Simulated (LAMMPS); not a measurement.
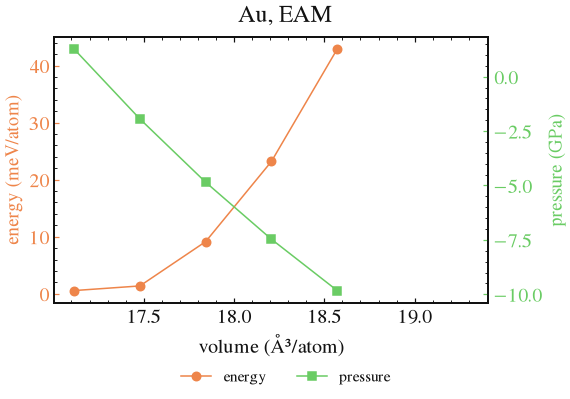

The plot gives the computed energy and pressure against volume for Au, space group Im-3m (No. 229).

Cell as given: a = 2.870 Å, b = 2.870 Å, c = 2.870 Å, α = 109.47°, β = 109.47°, γ = 109.47°; 1 atom.

Method: interatomic potential or force field; energies at scaled volumes of the given cell, shape and fractions fixed unless a setting frees them, counted from the fit's minimum, third-order Birch-Murnaghan fit (LAMMPS 22 Jul 2025 update 4). All runs: no spin-orbit coupling.

```
   setting              value
    method                EAM
potentials  Zhou04_create_eam
```

The points at volume 18.94 Å³/atom and 19.30 Å³/atom are left out of the plot. What values does the calculation give there?

| volume (Å³/atom) | energy (meV/atom) | pressure (GPa) |
| --- | --- | --- |
| 18.94 | 67.68 | −11.95 |
| 19.30 | 97.05 | −13.86 |

Run time: the LAMMPS run behind this took 0.09 s of wall time on one thread of Arm Neoverse V1. The host was shared with other jobs.
